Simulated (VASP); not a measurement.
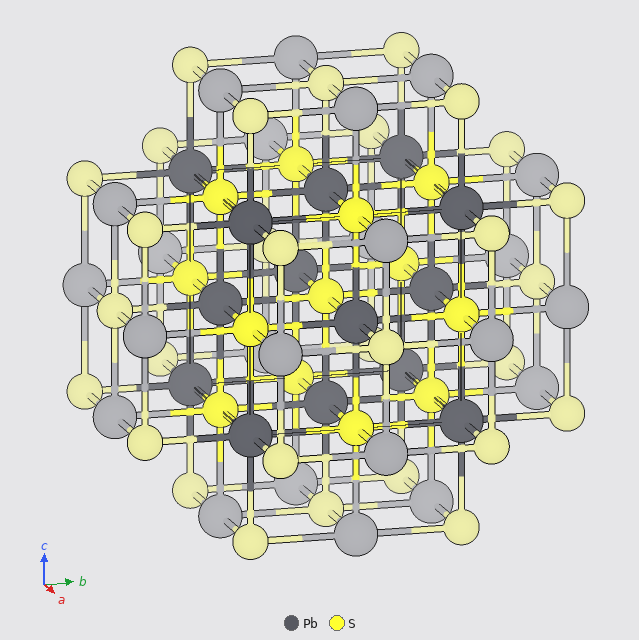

PbS, rock salt (NaCl type), space group Fm-3m (No. 225), a = 5.931 Å, b = 5.931 Å, c = 5.931 Å, α = 90.00°, β = 90.00°, γ = 90.00°. We look at a ball-and-stick model of the crystal slightly off an axis. The conventional unit cell is outlined; an atom on or near a face, edge or corner is repeated at each equivalent position. Neighbours across the faces are drawn wherever a bond reaches them, in fainter colours. This one geometry was run with seven functionals. The cell is a measured structure from the Crystallography Open Database.

Alike in all runs: VASP 6.6.1; cutoff 520 eV; k mesh 8 × 8 × 8 on the run's cell of 2 atoms; occupations fermi-dirac, width 0.05 eV; no spin polarisation; no spin-orbit coupling. LDA runs use LDA potentials, the others PBE ones.

| level | pressure (GPa) | gap (eV) |
| --- | --- | --- |
| TPSS | 1.7 | 0.36 |
| MS2 | 0.4 | 0.43 |
| revTPSS | ? | ? |
| r2SCAN | 1.3 | 0.62 |
| LDA | -2.6 | 0.21 |
| SCAN | 0.7 | 0.58 |
| rSCAN | 1.3 | 0.61 |

Question: What does revTPSS give?

Answer: Pressure 1.1 GPa; gap 0.32 eV. That is between SCAN and rSCAN in pressure.

Question: Order the levels by the equilibrium volume that these pressures point to, smallest first.

Answer: LDA (-2.6 GPa), MS2 (0.4 GPa), SCAN (0.7 GPa), revTPSS (1.1 GPa), rSCAN and r2SCAN (1.3 GPa), TPSS (1.7 GPa). A higher pressure at one volume points to a larger equilibrium volume, as long as the bulk moduli are alike; rows a few tenths of a GPa apart can't be told apart.

Gaps are the least found on the k-mesh or band path.

Caveat: rows whose functional differs from that of their potentials carry a shift in pressure and volume, which can reorder them; spin-orbit coupling is left out, which shifts the gaps of compounds of heavy elements; gaps of a few tenths of an eV or less are fragile: at this level of theory the bands may already be inverted off the mesh, while the real compound's gap is often wider than semilocal functionals give.

Wall times with 2 atoms in the input: LDA band structure, 76 s; rSCAN band structure, 2.3 min; SCAN band structure, 2.5 min; r2SCAN band structure, 2.7 min; TPSS band structure, 4.7 min; revTPSS band structure, 7.2 min; MS2 band structure, 7.8 min. They ran on one MPI rank of AMD EPYC 7R43 (Zen 3) or Intel Xeon Platinum 8488C (Sapphire Rapids). Launch command: `mpirun -np 1 vasp_std > vasp.out`. This isn't a like-for-like benchmark. The hosts were shared with other jobs, which can slow a run.
